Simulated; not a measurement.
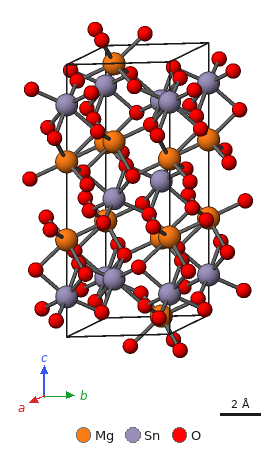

A crystal of MgSnO₃ (built on the database type) (coarse preliminary run), before the relaxation. Style: ball-and-stick. Shown: the conventional cell (3 times the calculation's cell), slightly off an axis. Lengths and directions refer to the drawn axes.

Case: structure listed in a database for this formula (R-3, No. 148).

Theory: DFT PBE, scalar-relativistic, plane waves, PAW.

Input file:
```yaml
crystal:
  lattice:
    - [2.6358877477, 1.5218305007, 4.6998802893]
    - [-2.6358877477, 1.5218305007, 4.6998802893]
    - [0.0, -3.0436610013, 4.6998802893]
  atoms:
    - { symbol: Mg, position: [0.64350245, 0.64350245, 0.64350245] }
    - { symbol: Mg, position: [0.35649755, 0.35649755, 0.35649755] }
    - { symbol: Sn, position: [0.85246849, 0.85246849, 0.85246849] }
    - { symbol: Sn, position: [0.14753151, 0.14753151, 0.14753151] }
    - { symbol: O, position: [0.24365876, 0.55183135, 0.95112903] }
    - { symbol: O, position: [0.95112903, 0.24365876, 0.55183135] }
    - { symbol: O, position: [0.44816865, 0.04887097, 0.75634124] }
    - { symbol: O, position: [0.55183135, 0.95112903, 0.24365876] }
    - { symbol: O, position: [0.04887097, 0.75634124, 0.44816865] }
    - { symbol: O, position: [0.75634124, 0.44816865, 0.04887097] }
basis:
  ecutwfc: 420
kpoints:
  mp_grid: { grid: [6, 6, 6] }
hamiltonian:
  xc: pbe
scf:
  occupations: { method: gaussian, width: 0.1 }
  lower_state_search: "off"
output:
  forces: true
  stress: true
  eigenvalues: true
relax:
  adjacent_minimum: "off"
  f_tol: 0.04
  max_steps: 70
  cell: { stress_tol: 0.4 }
```

Run as
```bash
dft run input.yaml --threads 1 --pin off --max-ram 2560MiB --backend cpu --events-out ev --progress --plain --runs-dir out
```

What does the optimiser find from here?

After 4 accepted moves (7 points after the start) the energy has fallen by 7.2 meV per atom. Largest force component: 0.2 eV/Å at the start, 0.014 eV/Å at the end. Pressure: 6.01 GPa at the start and 0.03 GPa at the end. The line search rejected the trial step at point 3 of the run. The SCF was repeated twice at an unchanged geometry on a basis and grid sized afresh for the cell, which shifted the energy by 2.0 meV per atom at most. The largest moves relative to the cell, 0.006 Å, are those of Mg1 and Mg2. Mg2 goes along −c. By element the largest moves are Mg 0.006 Å, O 0.002 Å, Sn 0.001 Å. The volume changes by +3.5 %, with a = b 5.272 → 5.329 Å (+1.1 %), c 14.100 → 14.282 Å (+1.3 %). Near-neighbour distances that change, for instance: Mg1–O10 2.193 → 2.222 Å, Sn3–O10 2.133 → 2.158 Å, Sn3–O5 2.035 → 2.058 Å, Mg1–O5 2.060 → 2.082 Å. The space group stays R-3 (No. 148).

Step by step:

```tsv
step	E − E(0), meV/atom	largest force component, eV/Å	pressure, GPa	volume, Å³/atom	note
0	0.00	0.2015	6.01	11.312	
1	-5.10	0.0614	1.09	11.592	
2	-5.15	0.0312	0.03	11.674	
3	-5.01	0.0693	0.17	11.681	rejected
4	-5.18	0.0133	0.02	11.682	
5	-7.20	0.0135	0.28	11.682	same geometry, new basis
6	-7.13	0.0134	0.02	11.707	
7	-7.25	0.0136	0.03	11.707	same geometry, new basis
```

The end point in the same view:

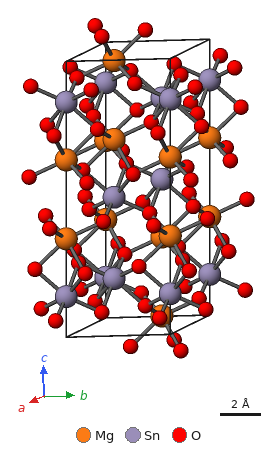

The PBE cell relaxation behind this (10 atoms in its input) took 2 min on one thread of Arm Neoverse V2, with a peak memory of 0.49 GiB. The host was shared, and the program was a development build.
